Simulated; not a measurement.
Input file:

```
crystal:
  lattice:
    - [3.9294093623, 0.049091129, -0.033237559]
    - [0.049091129, 4.0434451904, -0.0513671366]
    - [-0.033237559, -0.0513671366, 3.921992717]
  atoms:
    - { symbol: Al, position: [-0.0077876718, 0.5017252139, 0.4863435428] }
    - { symbol: Al, position: [0.4946842005, -0.0047169439, 0.4935654872] }
    - { symbol: Al, position: [0.4974797096, 0.5060650062, 0.0031701125] }
    - { symbol: Cu, position: [0.01562631, -0.0030732762, 0.0169208575] }
basis:
  ecutwfc: 420
kpoints:
  mp_grid: { grid: [10, 10, 10] }
hamiltonian:
  xc: pbesol
scf:
  occupations: { method: gaussian, width: 0.1 }
output:
  forces: true
  stress: true
  eigenvalues: true
  write_density: true
  write_potential: true
  elf: true
  volumetric_format: npy
```

Launched as:

```sh
dft run input.yaml --threads 1 --pin off --max-ram 1331MiB --backend cpu --events-out ev --progress --plain --runs-dir out
```

Below, planes, directions and counts refer to the conventional cell (a = 3.92 Å, b = 3.93 Å, c = 4.04 Å, α = 88.58°, β = 88.52°, γ = 89.02°).

Space group P1; a structure from a database of computed crystals, not necessarily the ambient phase; changed on purpose from its base cell (all atoms moved at random, cell strained at random); not relaxed (largest force 0.4 eV/Å); computed pressure about −4 GPa in this cell; computed without spin polarisation.

Computed with DFT PBEsol, scalar-relativistic, plane waves, PAW.

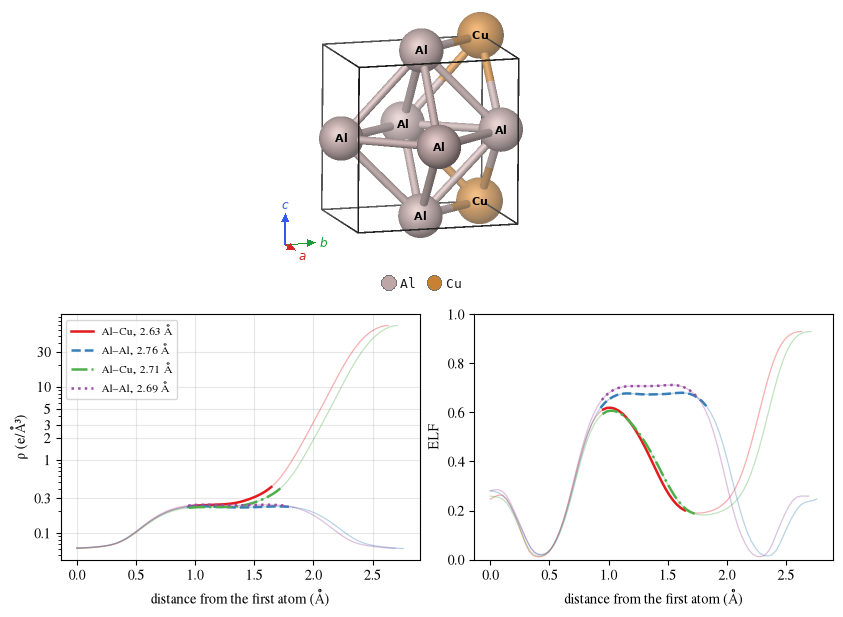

Al3Cu. Valence pseudo-density and electron localisation function along straight lines between neighbouring atoms. Thin, pale parts lie inside the atomic spheres. The structure is drawn too.

In a PAW calculation such maps are meaningful between the atoms, not at the nuclei.

What can be read from the curves?

Answer. Al–Cu (2.63 Å): the density is about 0.25 e/Å³ at the midpoint; the ELF peaks at about 0.60 between the atoms.
Al–Al (2.76 Å): ρ at the midpoint is about 0.22 e/Å³; the ELF peaks at about 0.70 between the atoms.
Al–Cu (2.71 Å): the density is about 0.23 e/Å³ at the midpoint; the ELF is about 0.45 at the midpoint.
Al–Al (2.69 Å): the density is about 0.24 e/Å³ at the midpoint; the ELF peaks at about 0.70 between the atoms.

Cost: the PBEsol single point behind this (4 atoms in its input) took 31 s of wall time on one thread (processor not recorded). The program was a development build.
